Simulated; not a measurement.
System: Th.

```cif
data_structure
_symmetry_space_group_name_H-M 'P 1'
_symmetry_Int_Tables_number 1
_cell_length_a 4.1774
_cell_length_b 4.1774
_cell_length_c 4.1774
_cell_angle_alpha 90.000
_cell_angle_beta 90.000
_cell_angle_gamma 90.000
_cell_volume 72.90
loop_
_atom_site_label
_atom_site_type_symbol
_atom_site_fract_x
_atom_site_fract_y
_atom_site_fract_z
_atom_site_occupancy
Th1 Th 0.00000 0.00000 0.00000 1
Th2 Th 0.50000 0.50000 0.50000 1
```

Space group Im-3m; computed pressure about −5 GPa in this cell.

Computed with DFT, PBE, PAW with the program's default frozen-core files, scalar-relativistic.

Question: What can the converged valence pseudo-density and electron localisation function tell about the bonding?

Answer: Th–Th (3.62 Å): the density is about 0.14 e/Å³ at the midpoint; the ELF is about 0.15 at the midpoint; no localised pair shows between them.

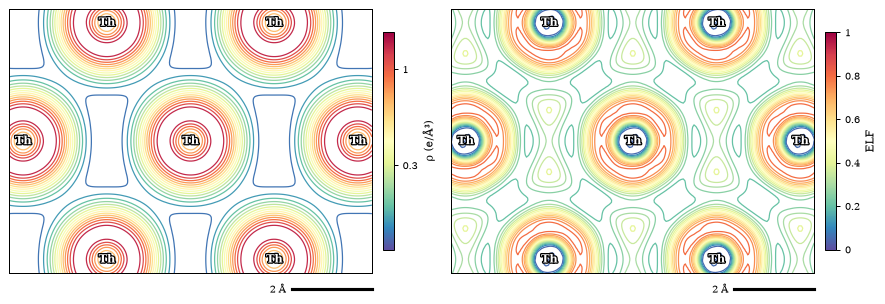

Computed valence pseudo-density and electron localisation function on the (101̄) plane of the conventional cell, in this order. 

Cost: the run behind this took 4.4 s (wall time) on one thread of Intel Xeon Platinum 8488C (Sapphire Rapids), with a peak memory of 0.47 GiB. The host was shared, so the time is rough. The program was a development build.
